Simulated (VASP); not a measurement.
## Mo$_{2}$C: 7 runs along one coordinate

System: Mo$_{2}$C (P-3m1, 3 atoms in the cell).
Method: Kohn-Sham DFT of a periodic cell, PBE, VASP PAW PBE potentials, recommended, no spin polarisation (VASP 6.6.1).

The 7 runs differ only in the geometry, by an even scaling of the cell at fixed fractional positions. The structure derives from a Materials Project entry.

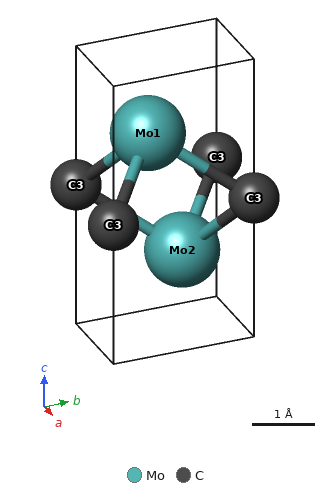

Figure 1. The structure of run 4 (ball-and-stick view of the cell of the calculation, seen slightly off an axis; atoms are numbered from 1 in the order of the input).

### INCAR of run 4
```
SYSTEM = Mo2C
ALGO = Normal
EDIFF = 1E-7
ENCUT = 520
GGA = PE
ISIF = 2
ISMEAR = -1
LASPH = .True.
LCHARG = .False.
LREAL = .False.
LWAVE = .False.
NBANDS = 23
NELM = 60
PREC = Accurate
SIGMA = 0.05
```

### KPOINTS of run 4
```
k-points
0
Gamma
  10 10 6
  0 0 0
```

### POSCAR of run 4
```
Mo2C
1.0
    3.0560497016      0.0000000000      0.0000000000
   -1.5280248508      2.6466166768      0.0000000000
    0.0000000000      0.0000000000      4.6389568500
Mo C
2 1
Direct
    0.6666666667      0.3333333333      0.7502315700
    0.3333333333      0.6666666667      0.2497684300
    0.0000000000      0.0000000000      0.5000000000
```

Command:
```bash
cat potpaw_PBE.64/Mo_sv/POTCAR potpaw_PBE.64/C/POTCAR > POTCAR
mpirun -np 1 vasp_std > vasp.out
```

Lattice vectors (Å) and fractional positions of run 4:
```
   3.056050    0.000000    0.000000
  -1.528025    2.646617    0.000000
   0.000000    0.000000    4.638957
Mo  0.666667  0.333333  0.750232
Mo  0.333333  0.666667  0.249768
C   0.000000  0.000000  0.500000
```

Run 5 has the same physical settings and fractional positions; its lattice vectors (Å) are:
```
   3.076289    0.000000    0.000000
  -1.538145    2.664144    0.000000
   0.000000    0.000000    4.669679
```

### Results, with one run withheld

| run | volume per atom (Å³) | free energy per atom, from the lowest run given (meV) | pressure (GPa) |
| --- | --- | --- | --- |
| 1 | 11.757 | 60.12 | 24.22 |
| 2 | 12.007 | 28.57 | 16.18 |
| 3 | 12.257 | 8.93 | 8.95 |
| 4 | 12.507 | 0.00 | 2.45 |
| 5 | 12.757 | ? | ? |
| 6 | 13.007 | 10.08 | −8.66 |
| 7 | 13.257 | 27.25 | −13.39 |

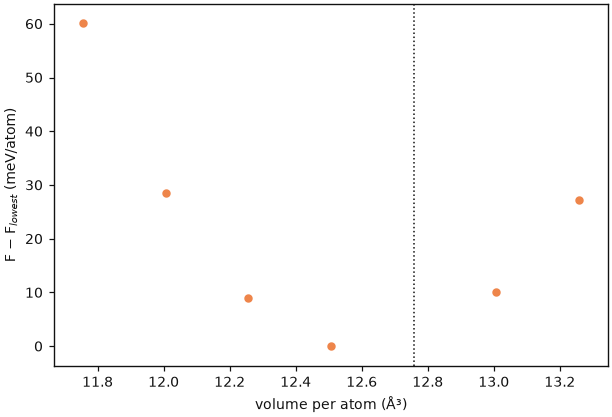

Figure 2. Free energy per atom of the runs given; the dotted line marks run 5.

Estimate the energy of run 5 from the others.

A cubic polynomial in V^(−2/3) (the Birch–Murnaghan form), fitted to the 6 runs given, misses them by under 0.01 meV per atom. With x = V^(−2/3) − 0.18619 Å⁻², it reads F = 1.2271 + 2519.1 x + 7.7711e+05 x² + 6.8416e+05 x³ (meV per atom). At run 5 it gives 0.71 meV per atom, and the run itself gives 0.71. The slope of the fit gives a pressure −dF/dV of −3.33 GPa there, and the run prints −3.40 GPa. The two needn't agree exactly: the fit is approximate, and the printed stress carries an error of its own. The fit has its minimum at 12.612 Å³ per atom, where V d²F/dV² gives 298 GPa. Cell shape and fractional positions are held, so this is the stiffness under even scaling; the relaxed bulk modulus wasn't computed.

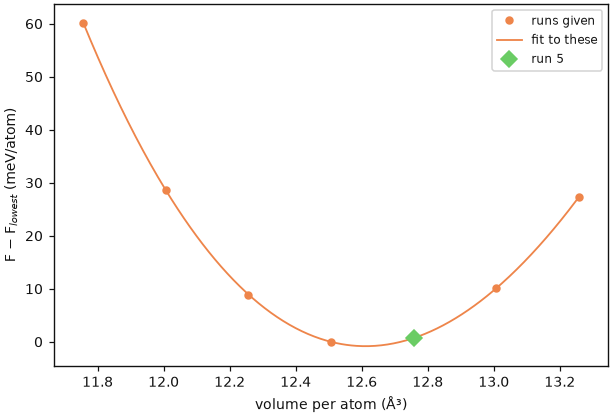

Figure 3. The fit and the withheld run.

### OSZICAR and lines of OUTCAR (run 5)
```
N       E                     dE             d eps       ncg     rms          rms(c)
DAV:   1     0.325209352269E+03    0.32521E+03   -0.19931E+04  3328   0.145E+03
DAV:   2    -0.256264616438E+02   -0.35084E+03   -0.33732E+03  3837   0.445E+02
DAV:   3    -0.355036571570E+02   -0.98772E+01   -0.96718E+01  4001   0.742E+01
DAV:   4    -0.355989422053E+02   -0.95285E-01   -0.95027E-01  3557   0.722E+00
DAV:   5    -0.355998108449E+02   -0.86864E-03   -0.86848E-03  4040   0.669E-01    0.333E+01
DAV:   6    -0.315695618562E+02    0.40302E+01   -0.16389E+01  3767   0.295E+01    0.557E+00
DAV:   7    -0.313377308747E+02    0.23183E+00   -0.12551E+00  3585   0.846E+00    0.469E+00
DAV:   8    -0.313098728806E+02    0.27858E-01   -0.15354E-01  4012   0.247E+00    0.879E-01
DAV:   9    -0.313061570804E+02    0.37158E-02   -0.94604E-03  3719   0.769E-01    0.242E-01
DAV:  10    -0.313060582698E+02    0.98811E-04   -0.14758E-03  3648   0.376E-01    0.720E-02
DAV:  11    -0.313060624535E+02   -0.41837E-05   -0.44743E-05  3879   0.553E-02    0.179E-02
DAV:  12    -0.313060658796E+02   -0.34260E-05   -0.43536E-06  3732   0.168E-02    0.426E-03
DAV:  13    -0.313060655559E+02    0.32363E-06   -0.13592E-06  3297   0.829E-03    0.874E-04
DAV:  14    -0.313060655492E+02    0.67339E-08   -0.60319E-08  2117   0.204E-03
   1 F= -.31306066E+02 E0= -.31297792E+02  d E =-.165465E-01
[... from OUTCAR:]
  free energy    TOTEN  =       -31.30606555 eV
  energy without entropy =      -31.28951905  energy(sigma->0) =      -31.29779230
 E-fermi :  11.8861     XC(G=0): -13.1655     alpha+bet :-18.9466
  free  energy   TOTEN  =       -31.3060655492 eV
  energy  without entropy=      -31.2895190478  energy(sigma->0) =      -31.29779230
```

Wall-clock times with 3 atoms in the input: PBE equation of state (6 runs), 29 to 39 s each; PBE single point, 44 s. They ran on one MPI rank of Intel Xeon Platinum 8488C (Sapphire Rapids). The times give a sense of scale, and aren't a controlled comparison. The hosts were shared with other jobs.
